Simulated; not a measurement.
# Calculations on AlGaN2

## 1. Relaxation

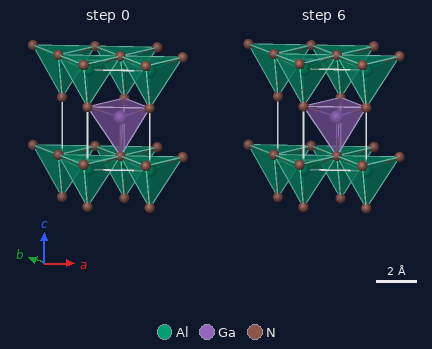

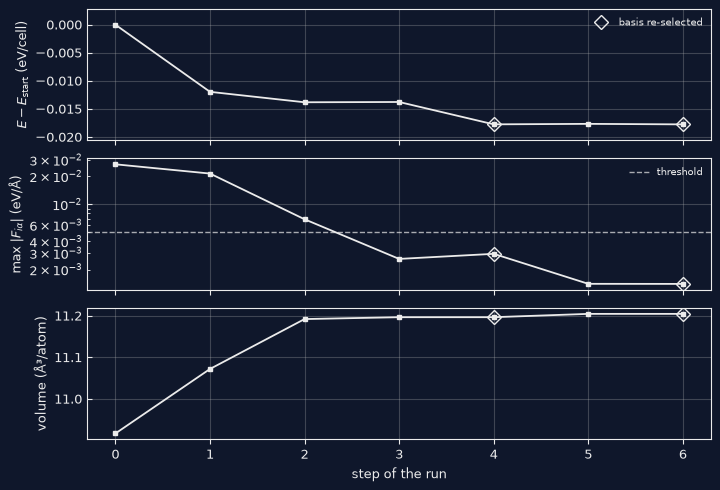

First and last geometry of a relaxation of solid AlGaN2 (set up in P3m1), with the history of the run. Style: polyhedral. Shown: the cell of the calculation, slightly off an axis.

The calculation used an electronic-structure code, DFT PBE, scalar-relativistic, plane waves, PAW.

The input:
```yaml
crystal:
  lattice:
    - [3.1452826441, 0.0, 0.0]
    - [-1.572641322, 2.7238946718, 0.0]
    - [0.0, 0.0, 5.09689373]
  atoms:
    - { symbol: Al, position: [0.0, 0.0, 0.99926377] }
    - { symbol: Ga, position: [0.66666667, 0.33333333, 0.49717421] }
    - { symbol: "N", position: [0.66666667, 0.33333333, 0.11180364] }
    - { symbol: "N", position: [0.0, 0.0, 0.62815839] }
basis:
  ecutwfc: 420
kpoints:
  mp_grid: { grid: [12, 12, 6] }
hamiltonian:
  xc: pbe
scf:
  occupations: { method: gaussian, width: 0.02 }
output:
  forces: true
  stress: true
  eigenvalues: true
relax:
  adjacent_minimum: "off"
  f_tol: 0.005
  max_steps: 80
  cell: { stress_tol: 0.05 }
```

Run as
```bash
dft run input.yaml --threads 1 --pin off --max-ram 2560MiB --backend cpu --events-out ev --progress --plain --runs-dir out
```

### Read the history and describe the run.

It converged. Over 4 accepted moves (6 points after the start) the energy falls by 17.8 meV per cell of the calculation. Largest force component: 0.027 eV/Å at the start, 0.0014 eV/Å at the end. The pressure goes from 5.04 to 0.00 GPa. At 2 points the geometry stayed and the basis and grid were re-selected for the new cell (energy shift of 4.0 meV per cell of the calculation at most each time). No atom moves by more than 0.005 Å relative to the cell. The drawn cell changes as follows: a = b 3.145 → 3.172 Å (+0.9 %), c 5.097 → 5.143 Å (+0.9 %); the volume changes by +2.6 %. Some distances before and after: Ga2–N3 1.964 → 1.983 Å, Al1–N4 1.891 → 1.909 Å, Ga2–N4 1.935 → 1.951 Å, Al1–N3 1.904 → 1.920 Å. The space group stays P3m1 (No. 156).

## 2. Relaxation

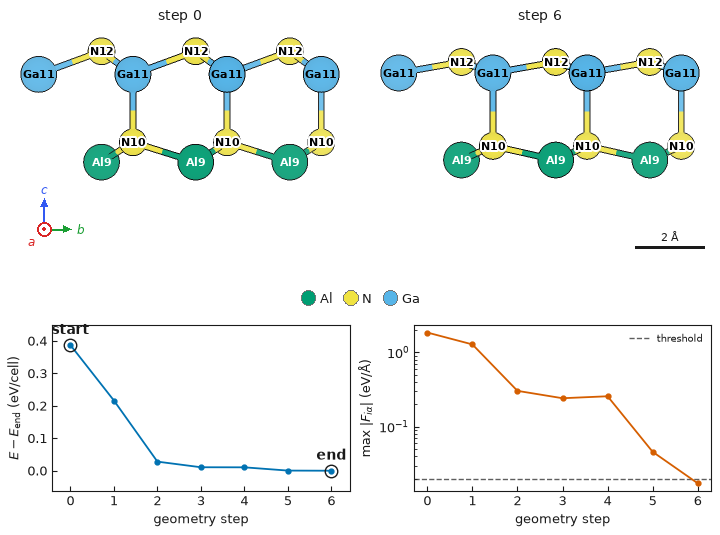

First and last geometry of a relaxation of a slab of composition AlGaN2 (cut from the P3m1 phase), with the history of the run. The picture is a ball-and-stick view of the atoms within 5.0 Å of the atom that moves most (axes of the 2 × 2 repeat of the cell, outlined in the plane, without the vacuum), seen along the a axis.

Case: (0 0 1) slab, atoms relaxed. The slab is the (0 0 1) face of AlGaN2.

Theory: DFT PBE, scalar-relativistic, plane waves, PAW. (plane-wave cutoff 420 eV; k-point mesh 9 × 9 × 1; occupations gaussian; smearing width 0.05 eV; no spin polarisation; dipole correction; atoms relaxed in a fixed cell; force threshold 0.02 eV/Å; at most 60 steps)

> What do the curves and the structures tell?

It converged. After 6 geometry steps the energy has fallen by 0.387 eV per cell of the calculation. Largest force component: 1.8 eV/Å at the start, 0.017 eV/Å at the end. The atom that moves furthest relative to the layer's centre is N12 (0.31 Å along the normal (−c)). Largest moves by element: N 0.31 Å, Ga 0.11 Å, Al 0.09 Å. The lattice vectors keep their values. Some distances before and after: N10–Ga11 1.983 → 2.128 Å, Ga11–N12 1.951 → 1.859 Å, Al9–N10 1.920 → 1.877 Å. Bond angles that change, for instance: N10–Ga11–N12 110.2° → 99.9°, Ga11–N12–Ga11 108.8° → 117.1°, N12–Ga11–N12 108.8° → 117.1°. Cost: 3.5 min on 1 thread of Arm Neoverse V1, on a shared host, peak memory 0.49 GiB.

## 3. A change

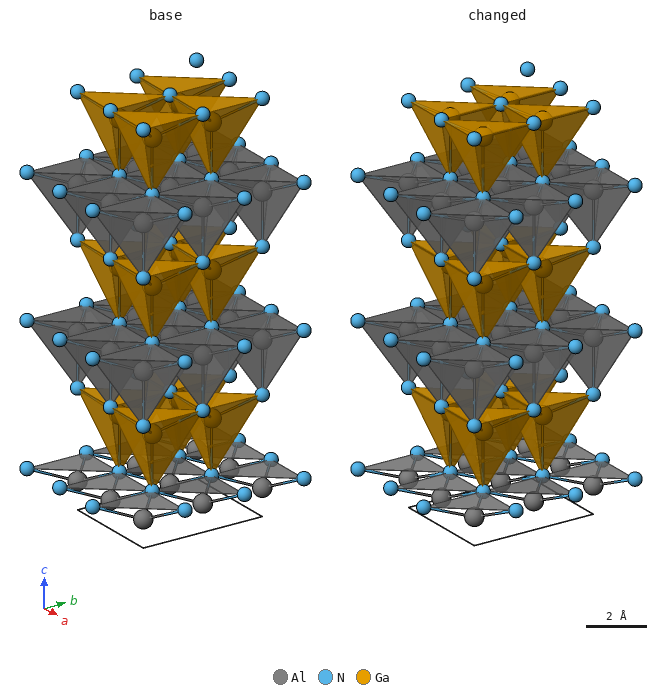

Left: a (0 0 1) slab of AlGaN2 as cut from the relaxed bulk. Right: the same structure after one change, at the same scale. The picture is a polyhedral view of the 2 × 2 repeat of the cell, outlined in the plane, without the vacuum, seen slightly off an axis.

Theory: DFT PBE, scalar-relativistic, plane waves, PAW. Set-up: plane-wave cutoff 420 eV; occupations gaussian; no spin polarisation. The k-mesh is chosen for each cell (12×12×6, 9×9×1). Smearing widths differ between the runs.

The atoms of the slab are relaxed at the bulk's in-plane cell.

**And its effect?**

The surface energy (mean of the two faces) falls from 3.63 to 3.28 J/m². The top spacing, between the N and Ga planes, goes from 0.67 to 0.32 Å (−52.5 %), the bottom one (Al to N) from 0.58 to 0.48 Å (−17.3 %). The lattice vectors keep their values. The largest move relative to the layer's centre is that of an N atom, 0.31 Å along the normal (−c). By element the largest moves are N 0.31 Å, Ga 0.11 Å, Al 0.09 Å. Near-neighbour distances before and after: Ga–N 1.983 → 2.068 to 2.128 Å, Ga–N 1.951 → 1.859 to 1.922 Å, Al–N 1.918 → 1.877 to 1.991 Å.
